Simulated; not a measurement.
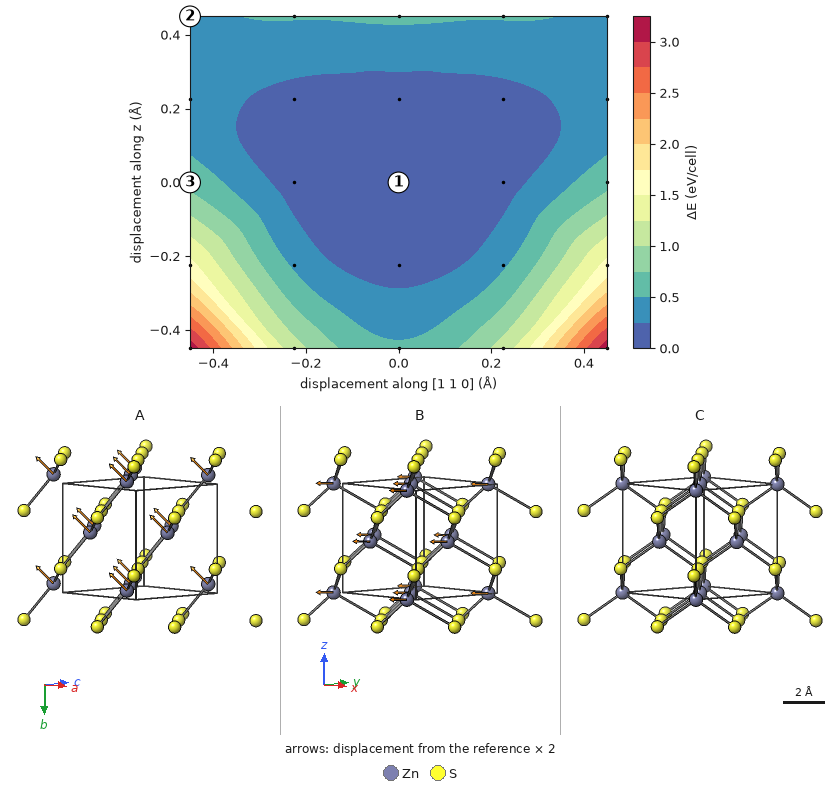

Crystalline ZnS (F-43m): the Zn atom (one in each cell of 2 atoms) is moved over the plane of the Cartesian directions [1 1 0] and z, all else fixed. The map is interpolated between the computed points (dots). The frames are shuffled; each belongs to one numbered point. A ball-and-stick model of the conventional cell (4 times the calculation's cell), seen nearly along the normal of the scanned plane. Orange arrows: displacements from the reference. Lengths and directions refer to the drawn axes.

Theory: DFT r2SCAN, scalar-relativistic, plane waves, PAW. (plane-wave cutoff 500 eV; k-point mesh 8 × 8 × 8; occupations gaussian; smearing width 0.05 eV; no spin polarisation). Energies (free energies at the smearing named) are counted from the cell as listed in its source, which wasn't relaxed.

Question: Which frame belongs to which numbered point?

Answer: Point 1 is frame C, at (0.000, 0.000) and 0.00 eV/cell; 2 is frame A, at (−0.450, 0.450) and 0.47 eV/cell; 3 is frame B, at (−0.450, 0.000) and 0.67 eV/cell. In pairs of (displacement along [1 1 0] (Å); displacement along z (Å)): the lowest computed point lies at (0.000, 0.000) (0.00 eV/cell), the highest at (−0.450, −0.450), (0.450, −0.450) (3.16 eV/cell).

Cost: 13 of the runs behind this (r2SCAN single point; inputs of 2 atoms) took 5.2 to 27 s of wall time each (median 20 s), on one thread of Arm Neoverse V1. Launch command: `dft run input.yaml --threads 1 --pin off --max-ram 2560MiB --backend cpu --events-out ev --progress --plain --runs-dir out`. The hosts were shared, and the program was a development build.
